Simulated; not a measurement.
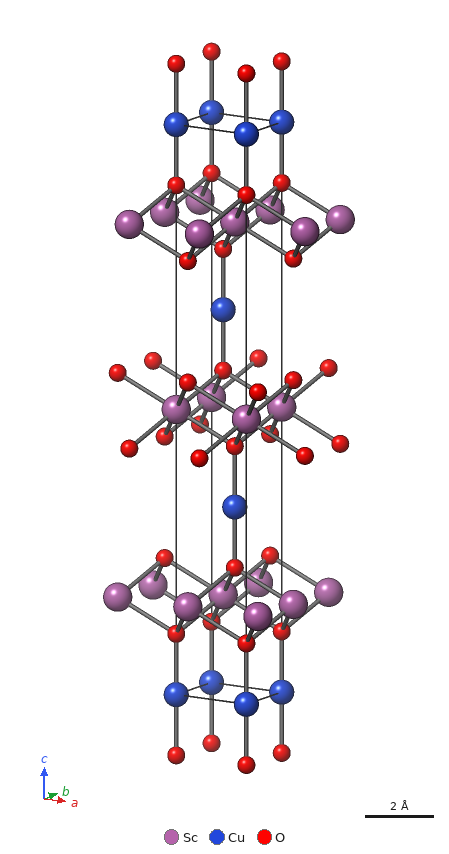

Ball-and-stick representation of a periodic structure, projected slightly off an axis. The wireframe shows the conventional unit cell. Outside the box, the atoms bonded to those within are drawn. Cell: a = 3.173 Å, b = 3.173 Å, c = 16.967 Å, α = 90.00°, β = 90.00°, γ = 120.00°.

Describe the crystal.

Chemical formula ScCuO$_{2}$. Space group: R-3m (No. 166). Lattice: rhombohedral (trigonal R). In terms of structure types, this is delafossite (3R) type. One cell contains 3 Sc, 3 Cu, 6 O, 12 atoms in all. Each Sc atom is coordinated by six O in a distorted octahedral arrangement at about 2.1 Å. Each Cu has two O in a linear arrangement at about 1.8 Å. O bonds to three Sc and one Cu in a distorted tetrahedral arrangement (about 2.1 Å to Sc, 1.8 Å to Cu). The bonds build a three-dimensional framework.

Source of the structure: a structure based on an entry of the Crystallography Open Database. It was relaxed at fixed volume with DFT r2SCAN, scalar-relativistic, plane waves, PAW.

At this level of theory the run's own cell isn't at rest (compressed, at 5 GPa), so its distances can differ from those at equilibrium, the more so the softer the solid.

Timing: the r2SCAN fixed-volume relaxation behind this (4 atoms in its input) needed 95 s of wall time on one thread of Intel Xeon Platinum 8488C (Sapphire Rapids), with a peak memory of 0.73 GiB. Launch command: `dft run input.yaml --threads 1 --pin off --max-ram 2560MiB --backend cpu --events-out ev --progress --plain --runs-dir out`. The host was shared with other jobs. The program was a development build.
